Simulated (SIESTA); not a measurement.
# A series of single points on Lu

System: Lu (P6₃/mmc, 2 atoms in the cell).
Method: Kohn-Sham DFT of a periodic cell, PBE, PseudoDojo 0.4 standard, converted to PSML, no spin polarisation (SIESTA 5.4.2).

The 7 runs differ only in the geometry, by an even scaling of the cell at fixed fractional positions. The structure derives from an entry of the Crystallography Open Database.

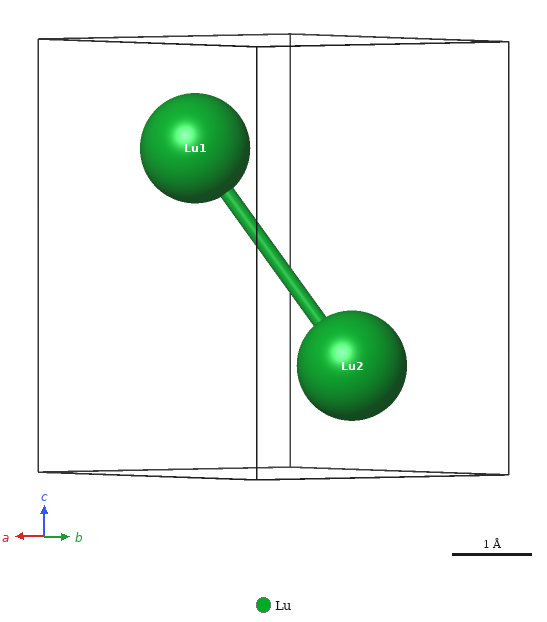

Figure 1. The structure of run 4 (ball-and-stick view of the cell of the calculation, seen at an oblique angle; atoms are numbered from 1 in the order of the input).

### Input file of run 4
```
SystemName                      Lu
SystemLabel                     Lu
NumberOfSpecies                 1
NumberOfAtoms                   2
%block ChemicalSpeciesLabel
  1  71 Lu
%endblock ChemicalSpeciesLabel
%include structure.fdf

%block kgrid.MonkhorstPack
    9   0   0  0.0
    0   9   0  0.0
    0   0   5  0.0
%endblock kgrid.MonkhorstPack
XC.Functional                   GGA
XC.Authors                      PBE
PAO.BasisSize                   DZP
PAO.EnergyShift                 0.003 Ry
Mesh.Cutoff                     500 Ry
OccupationFunction              FD
ElectronicTemperature           0.05 eV
MaxSCFIterations                120
SCF.MustConverge                false
SCF.Mixer.Method                Pulay
SCF.Mixer.Weight                0.25
SCF.Mixer.History               8
SCF.DM.Tolerance                5.0e-05
SCF.H.Tolerance                 1.0e-03 eV
WriteForces                     true
Charge.Mulliken                 end
Charge.Hirshfeld                end
Charge.Voronoi                  end
SaveRho                         true
SaveElectrostaticPotential      true
%block PAO.Basis
  Lu 6
  n=5 0 2
    3.346 0.000
  n=6 0 2
    8.861 0.000
  n=5 1 2
    4.089 0.000
  n=6 1 1
    8.861
  n=5 2 2
    9.041 0.000
  n=4 3 2
    3.490 0.000
%endblock PAO.Basis
```

### File structure.fdf of run 4
```
LatticeConstant                 1.0 Ang
%block LatticeVectors
     3.5031000000     0.0000000000     0.0000000000
    -1.7515500000     3.0337735920     0.0000000000
     0.0000000000     0.0000000000     5.5509000000
%endblock LatticeVectors
AtomicCoordinatesFormat         Fractional
%block AtomicCoordinatesAndAtomicSpecies
     0.6666666667     0.3333333333     0.7500000000  1  Lu
     0.3333333333     0.6666666667     0.2500000000  1  Lu
%endblock AtomicCoordinatesAndAtomicSpecies
```

Command:
```bash
siesta Lu.fdf > Lu.out 2>&1
```

Lattice vectors (Å) and fractional positions of run 4:
```
   3.503100    0.000000    0.000000
  -1.751550    3.033774    0.000000
   0.000000    0.000000    5.550900
Lu  0.666667  0.333333  0.750000
Lu  0.333333  0.666667  0.250000
```

Run 5 has the same physical settings and fractional positions; its lattice vectors (Å) are:
```
   3.526300    0.000000    0.000000
  -1.763150    3.053865    0.000000
   0.000000    0.000000    5.587662
```

### Results, with one run withheld

```tsv
run	volume per atom (Å³)	free energy per atom, from the lowest run given (meV)	pressure (GPa)
1	27.727	4.90	2.08
2	28.317	1.87	1.04
3	28.906	0.00	−0.09
4	29.496	2.21	−1.02
5	30.086	?	?
6	30.676	16.42	−2.84
7	31.266	28.44	−3.64
```

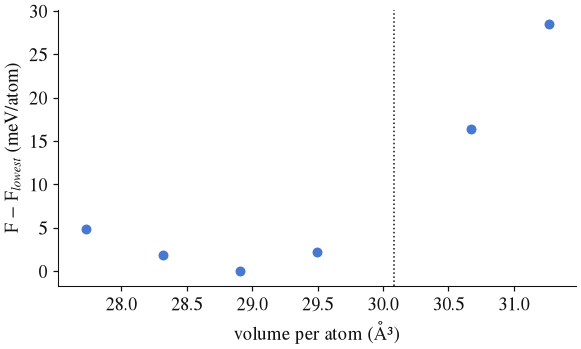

Figure 2. Free energy per atom of the runs given; the dotted line marks run 5.

What should run 5 give?

A cubic polynomial in V^(−2/3) (the Birch–Murnaghan form), fitted to the 6 runs given, misses them by at most 0.46 meV per atom. With x = V^(−2/3) − 0.10509 Å⁻², it reads F = 1.5196 − 1940 x + 8.3695e+05 x² − 3.6172e+07 x³ (meV per atom). At run 5 it gives 7.48 meV per atom, and the run itself gives 7.67. The slope of the fit gives a pressure −dF/dV of −1.88 GPa there, and the run prints −1.92 GPa. The fit has its minimum at 28.832 Å³ per atom, where V d²F/dV² gives 39.1 GPa. Cell shape and fractional positions are held, so this is the stiffness under even scaling; the relaxed bulk modulus wasn't computed.

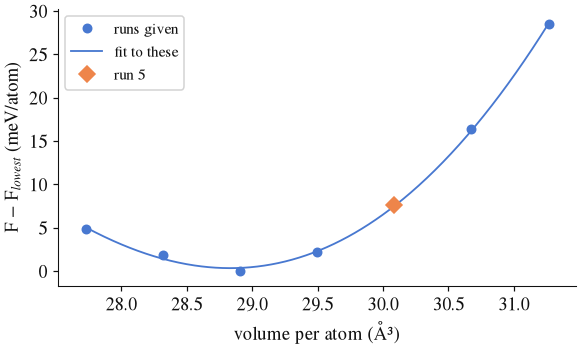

Figure 3. The fit and the withheld run.

### Some lines of the output (run 5)
```
[...]
outcell: Cell volume (Ang**3)        :     60.1727
stepf: Fermi-Dirac step function
siesta: Etot    =    -13412.586092
siesta: FreeEng =    -13412.613557
        iscf     Eharris(eV)        E_KS(eV)     FreeEng(eV)     dDmax    Ef(eV) dHmax(eV)
siesta: E_KS(eV) =           -13413.1999
siesta: E_KS - E_eggbox =    -13413.1999
siesta: Etot    =    -13413.199885
siesta: FreeEng =    -13413.230351
siesta:         Fermi =      -4.720140
siesta: Cell volume =         60.172669 Ang**3
    Orbital volume contribution        =           4.297915 eV
```

Notes: Points of doubt noted for this run: mulliken charges of long orbitals. With a small basis of atomic orbitals these values can differ much from converged plane-wave results.

Time and hardware: 7 timed runs behind this (PBE single point; inputs of 2 atoms) took 59 to 73 s of wall time each (median 67 s), on one thread of Arm Neoverse V2. The hosts were shared, so the times are rough.
